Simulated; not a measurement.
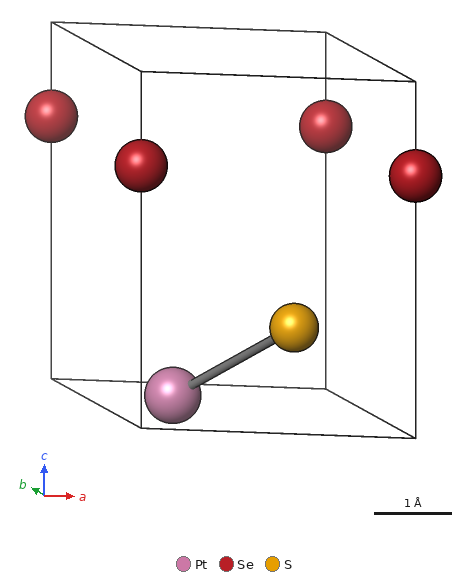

Phonons of crystalline PtSeS, at the zone centre. The picture is a ball-and-stick view of the cell of the calculation, seen from a free direction.

These are results of DFT PBEsol, scalar-relativistic, plane waves, PAW, not measurements. (plane-wave cutoff 420 eV; k-point mesh 15 × 15 × 10; occupations gaussian; smearing width 0.15 eV; no spin polarisation)

### Which optical modes does it have, at what frequencies, and is it stable there?

The calculation's cell holds 3 atoms, so there are 6 optical modes, in 4 levels. The optical modes span 2E + 2A₁. No level is unstable.

| level | symmetry | frequency (cm⁻¹) | activity |
| --- | --- | --- | --- |
| 1 | E | 201 | infrared- and Raman-active |
| 2 | A₁ | 223 | infrared- and Raman-active |
| 3 | E | 275 | infrared- and Raman-active |
| 4 | A₁ | 303 | infrared- and Raman-active |

In this calculation the crystal has no gap, so free carriers would screen its infrared response.

The displacement patterns (one member of each degenerate set):

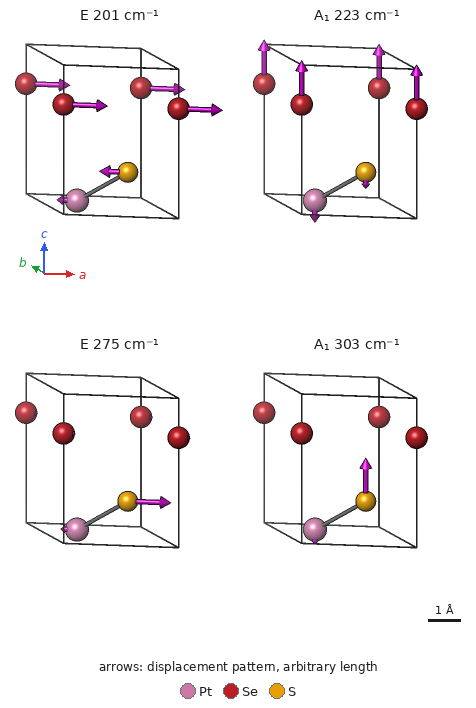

Time and hardware: the PBEsol phonon run behind this took 93 s of wall time on 2 threads of Intel Xeon 6975P-C (Granite Rapids), with a peak memory of 1.1 GiB. Launch command: `dft run input.yaml --threads 2 --pin off --max-ram 5120MiB --backend cpu --events-out ev --progress --plain --runs-dir out`. The host was shared, and the program was a development build.
